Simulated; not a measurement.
SiNi2 and related structures: several calculations on one system

## 1. Relaxation

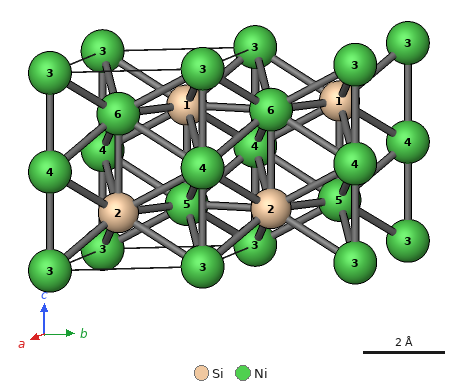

Solid SiNi2 (set up in P6_3/mmc), before the relaxation. Style: ball-and-stick. Shown: the cell of the calculation, repeated 1 × 2 × 1 with one cell outlined, slightly off an axis.

Method: DFT PBEsol, scalar-relativistic, plane waves, PAW.

The input:
```yaml
crystal:
  lattice:
    - [3.8359985066, 0.0, 0.0]
    - [-1.9179992533, 3.3220721556, 0.0]
    - [0.0, 0.0, 4.948]
  atoms:
    - { symbol: Si, position: [0.3333333333, 0.6666666667, 0.75] }
    - { symbol: Si, position: [0.6666666667, 0.3333333333, 0.25] }
    - { symbol: Ni, position: [0.0, 0.0, 0.0] }
    - { symbol: Ni, position: [0.0, 0.0, 0.5] }
    - { symbol: Ni, position: [0.3333333333, 0.6666666667, 0.25] }
    - { symbol: Ni, position: [0.6666666667, 0.3333333333, 0.75] }
basis:
  ecutwfc: 420
kpoints:
  mp_grid: { grid: [12, 12, 8] }
hamiltonian:
  xc: pbesol
scf:
  occupations: { method: gaussian, width: 0.1 }
output:
  forces: true
  stress: true
  eigenvalues: true
  write_density: true
  write_potential: true
  elf: true
  volumetric_format: npy
relax:
  adjacent_minimum: "off"
  f_tol: 0.005
  max_steps: 80
  cell: { stress_tol: 0.05 }
```

Launched with:
```bash
dft run input.yaml --threads 4 --pin off --max-ram 10240MiB --backend cpu --events-out ev --progress --plain --runs-dir out
```

### Predict the outcome.

No atom moves by more than 0.005 Å relative to the cell. Cell: a = b 3.836 → 3.868 Å (+0.8 %), c 4.948 → 4.917 Å (−0.6 %). Volume +1.1 %. Some distances before and after: Si1–Ni6 2.215 → 2.233 Å, Ni3–Ni4 2.474 → 2.458 Å, Si1–Ni5 2.474 → 2.458 Å, Si1–Ni3 2.537 → 2.549 Å. The space group stays P6_3/mmc (No. 194). Over 3 accepted moves (4 points after the start) the energy falls by 14.8 meV per cell of the calculation. All forces vanish by symmetry, so only the cell relaxes. Pressure: 2.88 GPa at the start and −0.01 GPa at the end. The SCF was repeated once at an unchanged geometry on a basis and grid sized afresh for the cell, which shifted the energy by 0.3 meV per cell of the calculation at most.

Step by step:

```
step  E − E(0), meV/atom  pressure, GPa  volume, Å³/atom                      note
   0                0.00           2.88           10.509                          
   1               -1.64           1.35           10.569                          
   2               -2.41          -0.03           10.622                          
   3               -2.41          -0.02           10.621                          
   4               -2.46          -0.01           10.621  same geometry, new basis
```

The end point in the same view:

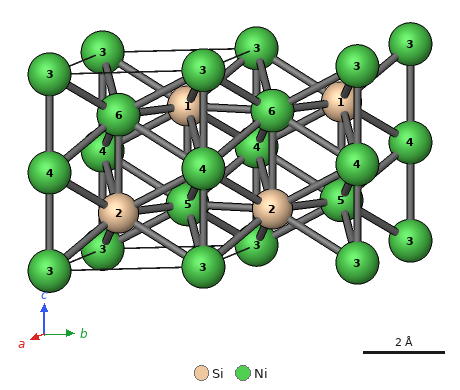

Limits of the set-up: an element that often carries a moment was run without spin polarisation.

## 2. Relaxation

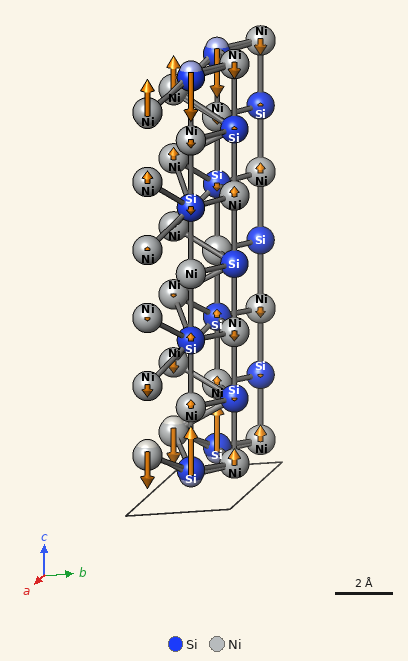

This is a relaxation of a slab of composition Si7Ni13 (cut from the P6_3/mmc phase). The starting structure is drawn faded, the final one solid; orange arrows show the displacements, 10 times their true length.

The picture is a ball-and-stick view of the 2 × 1 repeat of the cell, outlined in the plane, without the vacuum (origin shifted), seen slightly off an axis.

Case: (0 0 1) slab, atoms relaxed. The slab is the (0 0 1) face of SiNi2.

Theory: DFT PBEsol, scalar-relativistic, plane waves, PAW.

The input:
```yaml
crystal:
  lattice:
    - [3.8684636528, 0.0, 0.0]
    - [-1.9342318264, 3.350187797, 0.0]
    - [0.0, 0.0, 29.750955775]
  atoms:
    - { symbol: Si, position: [0.6666666667, 0.3333333333, 0.2520927414] }
    - { symbol: Ni, position: [0.3333333333, 0.6666666667, 0.2520927414] }
    - { symbol: Ni, position: [0.0, 0.0, 0.2934106178] }
    - { symbol: Si, position: [0.3333333333, 0.6666666667, 0.3347284943] }
    - { symbol: Ni, position: [0.6666666667, 0.3333333333, 0.3347284943] }
    - { symbol: Ni, position: [0.0, 0.0, 0.3760463707] }
    - { symbol: Si, position: [0.6666666667, 0.3333333333, 0.4173642471] }
    - { symbol: Ni, position: [0.3333333333, 0.6666666667, 0.4173642471] }
    - { symbol: Ni, position: [0.0, 0.0, 0.4586821236] }
    - { symbol: Si, position: [0.3333333333, 0.6666666667, 0.5] }
    - { symbol: Ni, position: [0.6666666667, 0.3333333333, 0.5] }
    - { symbol: Ni, position: [0.0, 0.0, 0.5413178764] }
    - { symbol: Si, position: [0.6666666667, 0.3333333333, 0.5826357529] }
    - { symbol: Ni, position: [0.3333333333, 0.6666666667, 0.5826357529] }
    - { symbol: Ni, position: [0.0, 0.0, 0.6239536293] }
    - { symbol: Si, position: [0.3333333333, 0.6666666667, 0.6652715057] }
    - { symbol: Ni, position: [0.6666666667, 0.3333333333, 0.6652715057] }
    - { symbol: Ni, position: [0.0, 0.0, 0.7065893822] }
    - { symbol: Si, position: [0.6666666667, 0.3333333333, 0.7479072586] }
    - { symbol: Ni, position: [0.3333333333, 0.6666666667, 0.7479072586] }
basis:
  ecutwfc: 420
kpoints:
  mp_grid: { grid: [9, 9, 1] }
hamiltonian:
  xc: pbesol
scf:
  occupations: { method: gaussian, width: 0.1 }
output:
  forces: true
  eigenvalues: true
  write_density: true
  write_potential: true
  elf: true
  volumetric_format: npy
relax:
  adjacent_minimum: "off"
  f_tol: 0.02
  max_steps: 60
efield:
  axis: 3
  dipole_correction: true
  ramp_width: 0.04
```

Command:
```bash
dft run input.yaml --threads 4 --pin off --max-ram 10240MiB --backend cpu --events-out ev --progress --plain --runs-dir out
```

**What did the optimiser do to the structure, and how much energy did it gain?**

Over 4 geometry steps the energy falls by 0.375 eV per cell of the calculation. The largest force component goes from 1.2 to 0.008 eV/Å. The largest moves, 0.18 Å, are those of Si1 and Si19. Si19 goes along the normal (−c). By element the largest moves are Si 0.18 Å, Ni 0.14 Å. The cell doesn't change. Among the contacts that change: Ni17–Si19 2.458 → 2.309 Å, Ni18–Si19 2.549 → 2.411 Å, Ni18–Ni20 2.549 → 2.459 Å, Ni15–Ni18 2.458 → 2.549 Å. Bond angles that change, for instance: Si16–Ni18–Si19 180.0° → 170.9°, Si19–Ni18–Si19 98.7° → 106.7°, Si16–Ni18–Si16 98.7° → 95.6°.

Limits of the set-up: an element that often carries a moment was run without spin polarisation.

## 3. A change

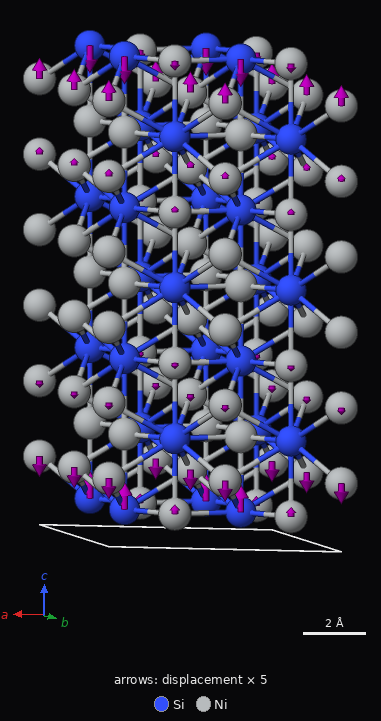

A (0 0 1) slab of SiNi$_{2}$ as cut from the relaxed bulk. The purple arrows show how the atoms are displaced, magnified 5 times. A ball-and-stick model of the 2 × 2 repeat of the cell, outlined in the plane, without the vacuum, seen from a free direction.

All numbers below come from DFT PBEsol, scalar-relativistic, plane waves, PAW. Set-up: plane-wave cutoff 420 eV; occupations gaussian; smearing width 0.1 eV; no spin polarisation. The k-mesh is chosen for each cell (9×9×7, 9×9×1).

**Describe the change and its computed effect.**

The atoms of the slab are relaxed at the bulk's in-plane cell. The slab isn't stoichiometric; relaxing it gains 0.241 J/m². The top spacing, between the SiNi and Ni planes, goes from 1.23 to 0.97 Å (−21.2 %), the bottom one (SiNi to Ni) from 1.23 to 0.97 Å (−21.2 %). The top plane rumples by 0.12 Å. The lattice vectors keep their values. The largest moves relative to the structure's centre, 0.18 Å, are those of Si atoms. Largest moves by element: Si 0.18 Å, Ni 0.14 Å. Some distances before and after: Ni–Si 2.458 → 2.309 to 2.498 Å, Ni–Si 2.549 → 2.411 to 2.612 Å.

Limits of the set-up: an element that often carries a moment was run without spin polarisation.

Wall-clock times, where recorded: PBEsol single point (2 runs, 6 to 20 atoms), 1.1 to 20 s each; PBEsol relaxation (20 atoms), 88 s. They ran on 4 threads of Intel Xeon 6975P-C (Granite Rapids). The times give a sense of scale, and aren't a controlled comparison. The hosts were shared, so the times are rough. The program was a development build.
